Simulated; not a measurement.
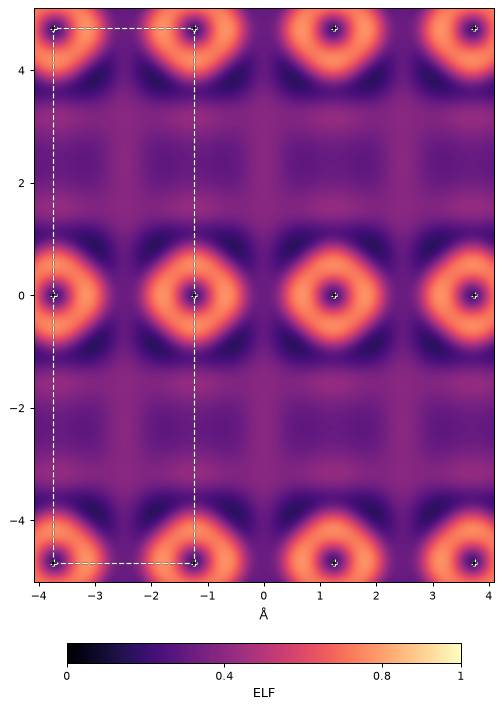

The electron localisation function on a plane through atoms (crosses mark nuclei in the plane).

The calculation used an electronic-structure code, DFT PBEsol, scalar-relativistic, plane waves, PAW.

Candidates:
A. InSe, a = 4.00 Å, b = 4.00 Å, c = 24.95 Å, α = 90.00°, β = 90.00°, γ = 120.00°. Space group R3m.
B. Mo, a = 2.74 Å, b = 2.49 Å, c = 9.50 Å, α = 90.00°, β = 90.00°, γ = 90.00°. Space group P6/mmm; a structure from a database of computed crystals, not necessarily the ambient phase; computed without spin polarisation.
C. Ti2Co, a = 7.12 Å, b = 7.12 Å, c = 7.12 Å, α = 90.00°, β = 90.00°, γ = 90.00°. Space group Fd-3m; changed on purpose from its base cell (volume × 1.06); computed pressure about −6 GPa in this cell; spin-polarised.

Which candidate gave the map?

Answer. Candidate B: Mo on the (100) plane of the calculation cell, which holds Mo. Mo–Mo (2.49 Å): the ELF is about 0.30 at the midpoint.

Of two of the runs behind this (PBEsol single point; inputs of 4 to 6 atoms), the shorter took 25 s of wall time and the longer 29 s, on 1 to 2 threads of Arm Neoverse V2 or Intel Xeon 6975P-C (Granite Rapids). The hosts were shared, and the program was a development build.
